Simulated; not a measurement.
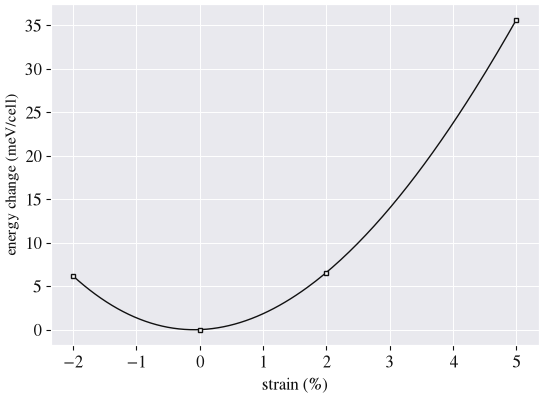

The figure shows the energy change against strain for SiS₂ (a slab or sheet, periodic in two directions).

Structure:
```xyz
12
Lattice="5.8730 0.0000 0.0000 0.0000 7.6169 0.0000 0.0000 0.0000 32.1450" Properties=species:S:1:pos:R:3 pbc="T T T"
S     1.0637    4.8519   14.4788
S     4.0002    6.5735   14.4788
S     1.2030    0.8654   14.7166
S     4.1395    2.9431   14.7166
Si    2.0157    6.5815   15.2994
Si    4.9522    4.8438   15.2994
Si    3.9551    2.7731   16.8456
Si    1.0186    1.0354   16.8456
S     4.7678    4.6738   17.4284
S     1.8313    6.7515   17.4284
S     4.9071    1.0434   17.6662
S     1.9706    2.7650   17.6662
```

Computed with an electronic-structure code: a free-standing sheet under strain in its plane, atoms relaxed at each strain, energy counts from the given unstrained cell, the sheet is isolated along c, plane waves with PAW datasets, Γ-centred k mesh. Level: PBE with D3(BJ), no spin polarisation.

wave cutoff 420 eV; k mesh 4×4×1; occupations Gaussian; smearing width 0.02 eV; boundary isolated; strain kind along y.

### Is the starting structure at a minimum along this coordinate?

Yes: the energy rises on both sides of the starting structure, which is therefore a minimum along this path.

Note: xc potential rough in thin density.

Wall time of the runs with 12 atoms in the input: PBE+D3(BJ) relaxation (3 runs), 72 s to 2 min each; PBE+D3(BJ) cell relaxation, 93 s. They ran on 2 threads (processor not recorded). Launch command: `dft run input.yaml --threads 2 --pin off --max-ram 6144MiB --backend cpu --events-out ev --progress --plain --runs-dir out`. The times give a sense of scale, and aren't a controlled comparison. The program was a development build.
